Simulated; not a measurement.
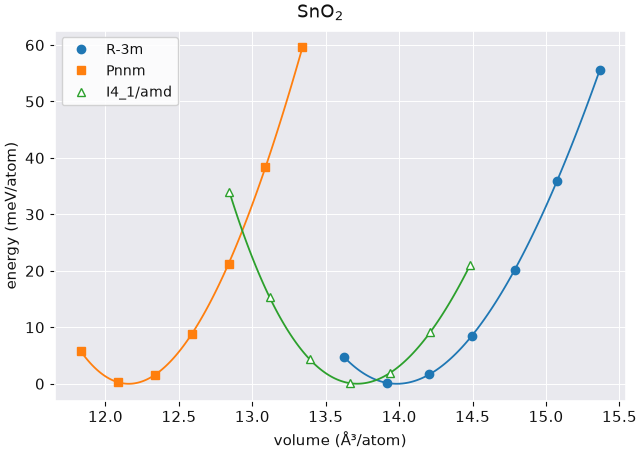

Plotted: energy against volume, with one curve for each structure, for SnO₂. Each energy curve has its own zero, so the curves don't rank the structures.

How it was computed, with an electronic-structure code: all-electron LAPW DFT, no spin polarisation; energies at scaled volumes of the given cell, shape and fractions fixed, counted from the fit's minimum, third-order Birch-Murnaghan fit. Level: PBEsol.

occupations Fermi–Dirac; smearing width 0.05 eV; potentials all electron LAPW, scalar relativistic.

Settings that differ: R-3m: k mesh 10×10×10; Pnnm: k mesh 6×6×8; I4_1/amd: k mesh 9×9×9.

Tabulate the plotted points.

R-3m:
```
volume (Å³/atom)  energy (meV/atom)
           13.63               4.72
           13.92               0.17
           14.21               1.66
           14.50               8.51
           14.79              20.12
           15.08              35.94
           15.37              55.50
```

Pnnm:
```
volume (Å³/atom)  energy (meV/atom)
           11.83               5.79
           12.08               0.30
           12.33               1.55
           12.59               8.76
           12.84              21.23
           13.09              38.36
           13.34              59.56
```

I4_1/amd:
```
volume (Å³/atom)  energy (meV/atom)
           12.84              33.97
           13.12              15.35
           13.39               4.33
           13.66               0.10
           13.94               1.90
           14.21               9.08
           14.48              21.04
```

Caveats: the atomic fractions, and in a volume scan the shape, are frozen while scaling, which makes layered, chain and framework solids too stiff.

Run times: 3 timed runs behind this (PBEsol equation of state; inputs of 3 to 6 atoms) needed 2.9 to 5.4 min of wall time each, on 2 to 4 threads of various Intel Xeon processors. The hosts were shared, so the times are rough. The program was a development build.
